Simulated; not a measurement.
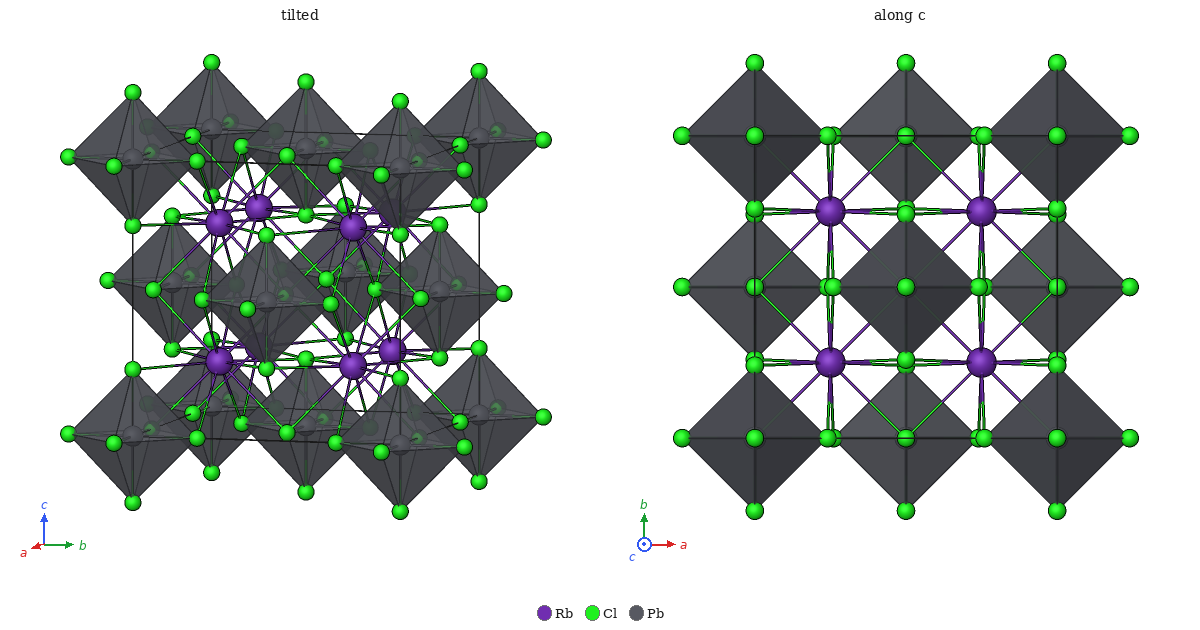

Polyhedral representation of a periodic structure, projected slightly off an axis and along the c axis. The conventional unit cell is outlined; an atom on or near a face, edge or corner is repeated at each equivalent position. Some atoms of the next cells are drawn as well. Cell: a = 10.19 Å, b = 10.19 Å, c = 10.19 Å, α = 90.00°, β = 90.00°, γ = 90.00°.

The geometry is that of a structure as deposited in the Crystallography Open Database, scaled to 99.2 % of the listed volume, without relaxation. An electronic-structure calculation with the program was run on it.

**Describe the arrangement of the atoms.**

The formula is Rb$_{2}$PbCl$_{6}$. The structure has Fm-3m (No. 225) symmetry and a face-centred cubic lattice. It has 36 atoms to the cell (8 Rb, 4 Pb, 24 Cl). The polyhedra are PbCl6 octahedra; they share no atoms with one another. The coordination shell of Rb holds twelve Cl in a cuboctahedral arrangement at about 3.6 Å. The coordination shell of Cl holds four Rb and one Pb in a distorted square pyramidal arrangement (about 3.6 Å to Rb, 2.4 Å to Pb). Pb is linked to six Cl in an octahedral arrangement at about 2.4 Å. With all bonds counted the structure is a three-dimensional framework. Leaving out the bonds to Rb, what remains is separate PbCl6 groups.

Electronic-structure method: unnamed code, DFT, PAW plane waves, r2SCAN. Parameters: wavefunction cutoff 500 eV, k-points about 0.21 Å⁻¹ apart, Methfessel-Paxton smearing of 0.013 eV, no spin polarisation.

**What does the calculation say: metal or gapped?**

A semiconductor at this level, with a gap of 2.36 eV on the k-mesh.

**What does a Bader analysis give?**

Rb +0.89 e; Pb +1.83 e; Cl -0.60 e.

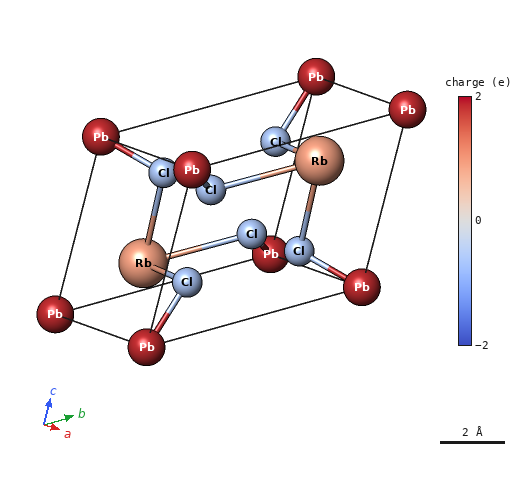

The atoms coloured by those charges. The run's cell of 9 atoms is drawn, so axes and origin can differ from the first picture.

**Is this an equilibrium geometry for the method given?**

No. The largest force is 1.12 eV/Å, on Cl. The pressure is 3.3 GPa, so the cell would expand.

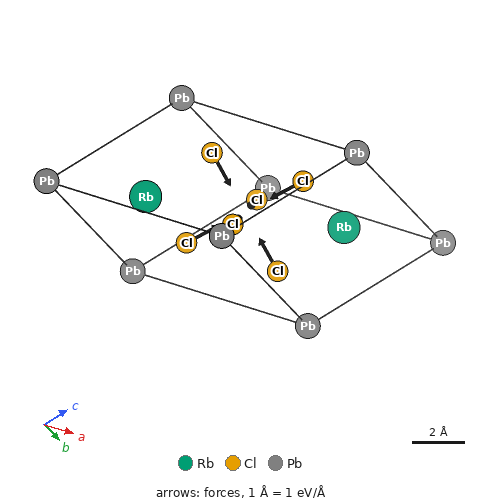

The forces as arrows. The run's cell of 9 atoms is drawn, so axes and origin can differ from the first picture.

Cost: the run behind this (9 atoms in its input) took 89 s (wall time) on one thread (processor not recorded). The program was a development build.
